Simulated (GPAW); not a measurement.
# CSO (Cm) in GPAW: reference runs

Reference runs on CSO: the cell as given and a disturbed copy.

Everything below comes from runs of GPAW 26.7.0. Logs are shortened: lines on timing, memory, paths and dates and some standing lists are left out, and cuts for length are marked. The log counts tension as positive stress, the text compression.

## (1) Starting point

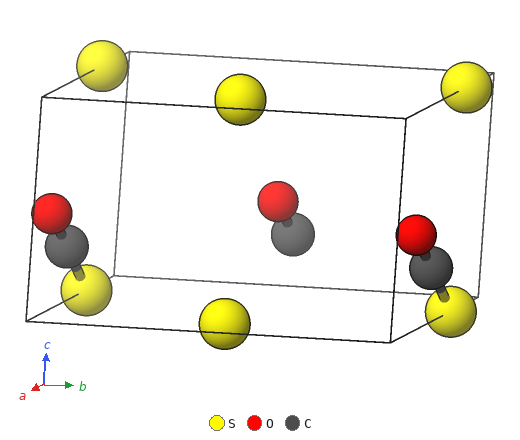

The structure, seen slightly off an axis (sulfur yellow, oxygen red, carbon dark grey).

The cell comes from a database or a generator and needn't be the stable form of this composition.

## (2) Single point, PBEsol

The input, run.py:

```python
from ase import Atoms
from ase.dft.bandgap import bandgap
from ase.io import write
from ase.units import GPa
from gpaw import GPAW, PW, setup_paths

setup_paths.insert(0, '.')

atoms = Atoms(['S', 'O', 'C'],
              cell=[[2.600716, -3.627861, 0.0],
                    [2.600716, 3.627861, 0.0],
                    [-0.93099, 0.0, 4.141623]],
              scaled_positions=[[0.311682, 0.311682, 0.998505],
                                [0.783742, 0.783742, 0.436429],
                                [0.580387, 0.580387, 0.248345]],
              pbc=True)

calc = GPAW(mode=PW(800),
            xc='PBEsol',
            kpts={'size': (7, 7, 7), 'gamma': True},
            occupations={'name': 'fermi-dirac', 'width': 0.05},
            nbands=17,
            convergence={'density': 1e-05, 'energy': 1e-05},
            maxiter=150,
            txt='gpaw.txt')
atoms.calc = calc
energy = atoms.get_potential_energy()
forces = atoms.get_forces()
stress = atoms.get_stress()
calc.write('gs.gpw')
write('result.traj', atoms)
print(f'Energy: {energy:.6f} eV')
print('Forces (eV/A):')
print(forces.round(4))
print('Stress (GPa):', (stress / GPa).round(3))
print('Fermi level:', round(calc.get_fermi_level(), 4), 'eV')
print(f'Gap: {bandgap(calc)[0]:.4f} eV, direct: {bandgap(calc, direct=True)[0]:.4f} eV')
```

Potentials or basis: PAW data sets generated in the run's folder for this functional, pw.

The run is started by

```
> gpaw-setup -f PBEsol C O S
> OMP_NUM_THREADS=1 python run.py
```

gpaw.txt:

```text
__  _  _
 | _ |_)|_||  |
 |__||  | ||/\| - 26.7.0

Input parameters:
  mode=PW(ecut=800.0),
  convergence={'density': 1e-05, 'energy': 1e-05},
  kpts=MonkhorstPack(size=(7, 7, 7), gamma=True),
  maxiter=150,
  nbands=17,
  occupations=Occupations(name='fermi-dirac', width=0.05),
  xc=XC(name='PBEsol')

Diagonalizing LCAO Hamiltonian
Converting LCAO to pw mode

       S

              O
            C

Atoms  # Å, Bohr magnetons
|   | symbol |        x |         y |        z |    initial magnetic moments |
|---|--------|----------|-----------|----------|-----------------------------|
| 0 |      S | 0.691595 | -0.000000 | 4.135431 | ( 0.0000,  0.0000,  0.0000) |
| 1 |      O | 3.670270 |  0.000000 | 1.807524 | ( 0.0000,  0.0000,  0.0000) |
| 2 |      C | 2.787637 | -0.000000 | 1.028551 | ( 0.0000,  0.0000,  0.0000) |

Unit cell  # Å
| periodic |         x |         y |        z |  lengths |     angles |
|----------|-----------|-----------|----------|----------|------------|
|      yes |  2.600716 | -3.627861 | 0.000000 | 4.463754 |  97.341326 |
|      yes |  2.600716 |  3.627861 | 0.000000 | 4.463754 |  97.341326 |
|      yes | -0.930990 |  0.000000 | 4.141623 | 4.244972 | 108.728558 |

Number of symmetries: 2
Symmetry operations  # r_c * U_cc + t_c -> r_c
|   | kind |            matrix            |
|---|------|------------------------------|
| 0 |  E   |  1, 0, 0,  0, 1, 0,  0, 0, 1 |
| 1 |  σ   |  0, 1, 0,  1, 0, 0,  0, 0, 1 |

BZ-sampling:
  Number of BZ points: 343
  Number of IBZ points: 100

  Monkhorst-Pack size: [7, 7, 7]
  Monkhorst-Pack shift: [0, 0, 0]

K-points  # in reciprocal-cell coordinates
|     |                                coordinates |     weight |
|-----|--------------------------------------------|------------|
|   0 | (  0.00000000,   0.00000000,   0.00000000) | 0.00291545 |
|   1 | (  0.00000000,   0.00000000,   0.14285714) | 0.00583090 |
|   2 | (  0.00000000,   0.00000000,   0.28571429) | 0.00583090 |
|   3 | (  0.00000000,   0.00000000,   0.42857143) | 0.00583090 |
|   4 | (  0.14285714,  -0.14285714,   0.00000000) | 0.00583090 |
|   5 | (  0.14285714,  -0.14285714,   0.14285714) | 0.01166181 |
|   6 | (  0.14285714,  -0.14285714,   0.28571429) | 0.01166181 |
|   7 | (  0.14285714,  -0.14285714,   0.42857143) | 0.01166181 |
|   8 | (  0.14285714,   0.00000000,  -0.42857143) | 0.01166181 |
|   9 | (  0.14285714,   0.00000000,  -0.28571429) | 0.01166181 |
| ... |                                            |            |
|  99 | (  0.42857143,   0.42857143,   0.42857143) | 0.00583090 |

Plane wave coefficients: 4036
Cutoff: 800.0 eV

Spin-components: 1 (collinear spins)
Bands:           17
Projectors:      15
Spin-degeneracy: 2
Datatype:        complex128

Parallelization:
  kpt:    1
  domain: 1
  band:   1

Density:
  Valence electrons: 16.0
  Components: 1
  Grid points: [30 30 28]
  Charge: 0.0  # |e|

Potential:
  Grid points: [30 30 28]

species:
  S:
    name:    Sulfur
    Z:       16.0
    valence: 6
    core:    10
    charge:  0.0  # [|e|]
    compensation charges:
      type: gauss
      rc: 0.24  # [Å]
      lmax: 2
    cutoffs:
      filter: 1.77  # [Å]
      core: 1.66  # [Å]
    projectors
    | kind |    occ | energy [eV] | rcut [Å] |
    |------|--------|-------------|----------|
    |   3s |  2.000 |     -17.192 |    0.974 |
    |   3p |  4.000 |      -6.978 |    0.979 |
    |    s |        |      10.020 |    0.974 |
    |    p |        |      20.234 |    0.979 |
    |    d |        |       0.000 |    0.900 |

    Using partial waves for S as LCAO basis

  O:
    name:    Oxygen
    Z:       8.0
    valence: 6
    core:    2
    charge:  0.0  # [|e|]
    compensation charges:
      type: gauss
      rc: 0.21  # [Å]
      lmax: 2
    cutoffs:
      filter: 1.17  # [Å]
      core: 0.83  # [Å]
    projectors
    | kind |    occ | energy [eV] | rcut [Å] |
    |------|--------|-------------|----------|
    |   2s |  2.000 |     -23.808 |    0.688 |
    |   2p |  4.000 |      -8.972 |    0.598 |
    |    s |        |       3.404 |    0.688 |
    |    p |        |      18.239 |    0.598 |
    |    d |        |       0.000 |    0.619 |

    Using partial waves for O as LCAO basis

  C:
    name:    Carbon
    Z:       6.0
    valence: 4
    core:    2
    charge:  0.0  # [|e|]
    compensation charges:
      type: gauss
      rc: 0.20  # [Å]
      lmax: 2
    cutoffs:
      filter: 1.14  # [Å]
      core: 1.14  # [Å]
    projectors
    | kind |    occ | energy [eV] | rcut [Å] |
    |------|--------|-------------|----------|
    |   2s |  2.000 |     -13.648 |    0.635 |
    |   2p |  2.000 |      -5.232 |    0.635 |
    |    s |        |      13.563 |    0.635 |
    |    p |        |      21.979 |    0.635 |
    |    d |        |       0.000 |    0.635 |

    Using partial waves for C as LCAO basis

Reference energy: -13897.128231  # eV

eigensolver:
  PPCG
  Converge bands: occupied
  niter=2

density mixing:
  MSR1-Mixer
  Pratt-step length: 0.05
  Maximum mixing coefficient: 0.75
  Old densities: 10
  SVD Regularization: 0.005
  Good broyden scale: 1.0
  Trust region scale: 1.0
  Backstep threshold: 4.0
  History deletion threshold: 6.0
  Fourier metric: weight=20.0, sigma=0.015

occupation numbers:
  Fermi-Dirac:
    width: 0.0500  # eV

poisson solver:
  ecut: 6400.0  # eV

xc functional:
[... 7 lines left out ...]

SCF iterations
|iter     | |      energy | eigst |  dens |
|---------|-|-------------|-------|-------|
|iter:   1| |  -21.865608 | +0.60 |       |
|iter:   2| |  -21.595874 | -1.55 | -0.92 |
|iter:   3| |  -20.831183 | -1.44 | -0.98 |
|iter:   4| |  -20.815640 | -2.52 | -1.46 |
|iter:   5| |  -20.810445 | -3.05 | -1.79 |
|iter:   6| |  -20.809943 | -3.70 | -2.28 |
|iter:   7| |  -20.809863 | -4.96 | -2.80 |
|iter:   8| |  -20.809874c| -5.75 | -3.20 |
|iter:   9| |  -20.809874c| -7.17 | -3.91 |
|iter:  10| |  -20.809874c| -8.18c| -4.48 |
|iter:  11| |  -20.809874c| -8.62c| -5.16c|

Converged in 11 steps
Energy contributions relative to reference atoms: (reference = -13897.128231)

Energy contributions:
  Kinetic:          23.044820
  Coulomb:         -26.254786
  Zero:              0.341798
  External:          0.000000
  Xc:              -17.941705
  Entropy:           0.000000
  Spinorbit:         0.000000
  ----------------------------
  Free energy:     -20.809874
  Extrapolated:    -20.809874

dipole moment: (-2.954902, 0.000000, 12.609200)  # |e|*Ang

Fermi level: -0.354
Eigenvalues  # (at kpt = [0.000, 0.000, 0.000])
| band index |      eig [eV] | occ [0-2] |
|------------|---------------|-----------|
|          0 |       -23.335 |     2.000 |
|          1 |       -15.670 |     2.000 |
|          2 |        -8.797 |     2.000 |
|          3 |        -6.514 |     2.000 |
|          4 |        -6.446 |     2.000 |
|          5 |        -6.302 |     2.000 |
[... 9 lines left out ...]
|         15 |        10.878 |     0.000 |
|         16 |        12.470 |     0.000 |

Gap: 4.908 eV
Transition (v -> c):
  (s=0, k=75, n=7, [0.43, 0.00, 0.00]) -> (s=0, k=10, n=8, [0.14, 0.00, -0.14])
Direct/indirect transitions are different
Direct gap: 4.986 eV
Transition at: (s=0, k=10, n=7, [0.14, 0.00, -0.14])

Forces  # eV/Ang
|        x |       y |        z |
|----------|---------|----------|
| -0.11446 | 0.00000 | -0.10512 |  # S    0
| -0.55798 | 0.00000 | -0.47914 |  # O    1
|  0.67253 | 0.00000 |  0.58454 |  # C    2

Stress tensor  # eV/Ang^3
|        x |        y |        z |
|----------|----------|----------|
| 0.004103 | 0.000000 | 0.003999 |
| 0.000000 | 0.001571 | 0.000000 |
| 0.003999 | 0.000000 | 0.004189 |

# Writing to gs.gpw (mode='')
```

stdout:

```text
Energy: -20.809874 eV
Forces (eV/A):
[[-0.1145  0.     -0.1051]
 [-0.558   0.     -0.4791]
 [ 0.6725  0.      0.5845]]
Stress (GPa): [0.657 0.252 0.671 0.    0.641 0.   ]
Fermi level: -0.3541 eV
Gap: 4.9085 eV, direct: 4.9857 eV
```

Run time: 3.6 min. Hardware: 1 thread of Arm Neoverse N1, shared host; peak memory 0.37 GiB.

What came out:

```yaml
Free_energy: -20.8099 eV
Pressure: -0.5 GPa
Largest_force: 0.891 eV/Å
Band_gap_on_the_k_mesh: 4.91 eV, indirect (least direct gap 4.99 eV)
```

Forces in eV/Å, atoms in the order of the input:
```
S   -0.114  0.000 -0.105
O   -0.558  0.000 -0.479
C    0.673  0.000  0.585
```

Caveat: an odd mesh through Γ misses points on the zone boundary, where band edges often lie.

## (3) Single point, PBEsol (atoms moved at random, drawn with an rms of 0.05 Å)

Changes to run.py since step 2:

```diff
@@ -12,5 +12,5 @@
                     [-0.93099, 0.0, 4.141623]],
-              scaled_positions=[[0.311682, 0.311682, 0.998505],
-                                [0.783742, 0.783742, 0.436429],
-                                [0.580387, 0.580387, 0.248345]],
+              scaled_positions=[[0.312784, 0.309971, 0.989846],
+                                [0.789501, 0.780529, 0.428239],
+                                [0.587955, 0.584194, 0.264267]],
               pbc=True)
```

Potentials or basis: PAW data sets generated in the run's folder for this functional, pw.

The run is started by

```
> gpaw-setup -f PBEsol C O S
> OMP_NUM_THREADS=1 python run.py
```

gpaw.txt:

```text
__  _  _
 | _ |_)|_||  |
 |__||  | ||/\| - 26.7.0

Input parameters:
  mode=PW(ecut=800.0),
  convergence={'density': 1e-05, 'energy': 1e-05},
  kpts=MonkhorstPack(size=(7, 7, 7), gamma=True),
  maxiter=150,
  nbands=17,
  occupations=Occupations(name='fermi-dirac', width=0.05),
  xc=XC(name='PBEsol')

Diagonalizing LCAO Hamiltonian
Converting LCAO to pw mode

       S

            C O

Atoms  # Å, Bohr magnetons
|   | symbol |        x |         y |        z |    initial magnetic moments |
|---|--------|----------|-----------|----------|-----------------------------|
| 0 |      S | 0.698072 | -0.010205 | 4.099569 | ( 0.0000,  0.0000,  0.0000) |
| 1 |      O | 3.684516 | -0.032549 | 1.773604 | ( 0.0000,  0.0000,  0.0000) |
| 2 |      C | 2.802397 | -0.013644 | 1.094494 | ( 0.0000,  0.0000,  0.0000) |

Unit cell  # Å
| periodic |         x |         y |        z |  lengths |     angles |
|----------|-----------|-----------|----------|----------|------------|
|      yes |  2.600716 | -3.627861 | 0.000000 | 4.463754 |  97.341326 |
|      yes |  2.600716 |  3.627861 | 0.000000 | 4.463754 |  97.341326 |
|      yes | -0.930990 |  0.000000 | 4.141623 | 4.244972 | 108.728558 |

Number of symmetries: 1
Symmetry operations  # r_c * U_cc + t_c -> r_c
|   | kind |            matrix            |
|---|------|------------------------------|
| 0 |  E   |  1, 0, 0,  0, 1, 0,  0, 0, 1 |

BZ-sampling:
  Number of BZ points: 343
  Number of IBZ points: 172

  Monkhorst-Pack size: [7, 7, 7]
  Monkhorst-Pack shift: [0, 0, 0]

K-points  # in reciprocal-cell coordinates
[... 129 lines left out ...]

occupation numbers:
  Fermi-Dirac:
    width: 0.0500  # eV

poisson solver:
  ecut: 6400.0  # eV

xc functional:
[... 7 lines left out ...]

SCF iterations
|iter     | |      energy | eigst |  dens |
|---------|-|-------------|-------|-------|
|iter:   1| |  -21.564978 | +0.66 |       |
|iter:   2| |  -21.336931 | -1.55 | -0.93 |
|iter:   3| |  -20.566389 | -1.34 | -0.97 |
|iter:   4| |  -20.549258 | -2.50 | -1.47 |
|iter:   5| |  -20.547658 | -3.17 | -1.86 |
|iter:   6| |  -20.547033 | -3.87 | -2.36 |
|iter:   7| |  -20.547034 | -5.14 | -2.89 |
|iter:   8| |  -20.547036c| -6.11 | -3.20 |
|iter:   9| |  -20.547037c| -7.19 | -3.84 |
|iter:  10| |  -20.547037c| -7.51c| -4.59 |
|iter:  11| |  -20.547037c| -8.12c| -5.09c|

Converged in 11 steps
Energy contributions relative to reference atoms: (reference = -13897.128231)

Energy contributions:
  Kinetic:          25.919553
  Coulomb:         -28.465899
  Zero:              0.353749
  External:          0.000000
  Xc:              -18.354440
  Entropy:           0.000000
  Spinorbit:         0.000000
  ----------------------------
  Free energy:     -20.547037
  Extrapolated:    -20.547037

dipole moment: (-2.702462, -0.086651, 12.051693)  # |e|*Ang

Fermi level: -0.154
Eigenvalues  # (at kpt = [0.000, 0.000, 0.000])
| band index |      eig [eV] | occ [0-2] |
|------------|---------------|-----------|
|          0 |       -24.603 |     2.000 |
|          1 |       -15.006 |     2.000 |
|          2 |        -9.042 |     2.000 |
|          3 |        -7.259 |     2.000 |
|          4 |        -7.219 |     2.000 |
|          5 |        -6.331 |     2.000 |
[... 9 lines left out ...]
|         15 |        11.008 |     0.000 |
|         16 |        12.369 |     0.000 |

Gap: 4.550 eV
Transition (v -> c):
  (s=0, k=147, n=7, [0.43, 0.00, 0.00]) -> (s=0, k=0, n=8, [0.00, 0.00, 0.00])
Direct/indirect transitions are different
Direct gap: 4.616 eV
Transition at: (s=0, k=0, n=7, [0.00, 0.00, 0.00])

Forces  # eV/Ang
|        x |        y |        z |
|----------|----------|----------|
|  1.49550 |  0.02672 |  1.78061 |  # S    0
|  4.49109 | -0.05277 |  3.91816 |  # O    1
| -5.98670 |  0.02602 | -5.69887 |  # C    2

Stress tensor  # eV/Ang^3
|         x |        y |         z |
|-----------|----------|-----------|
| -0.029017 | 0.001002 | -0.017703 |
|  0.001002 | 0.001790 |  0.000850 |
| -0.017703 | 0.000850 | -0.007442 |

# Writing to gs.gpw (mode='')
```

stdout:

```text
Energy: -20.547037 eV
Forces (eV/A):
[[ 1.4955  0.0267  1.7806]
 [ 4.4911 -0.0528  3.9182]
 [-5.9867  0.026  -5.6989]]
Stress (GPa): [-4.649  0.287 -1.192  0.136 -2.836  0.161]
Fermi level: -0.1535 eV
Gap: 4.5496 eV, direct: 4.6164 eV
```

Run time: 3.3 min. Hardware: 1 thread of Arm Neoverse V2, shared host; peak memory 0.52 GiB.

What came out:

* Free energy: -20.5470 eV
* Pressure: 1.9 GPa
* Largest force: 8.265 eV/Å
* Band gap on the k mesh: 4.55 eV, indirect (least direct gap 4.62 eV)

Forces on the atoms (eV/Å):
```
S    1.495  0.027  1.781
O    4.491 -0.053  3.918
C   -5.987  0.026 -5.699
```

Stress tensor (GPa, compression positive):
```
 4.65 -0.16  2.84
-0.16 -0.29 -0.14
 2.84 -0.14  1.19
```

Caveat: an odd mesh through Γ misses points on the zone boundary, where band edges often lie.
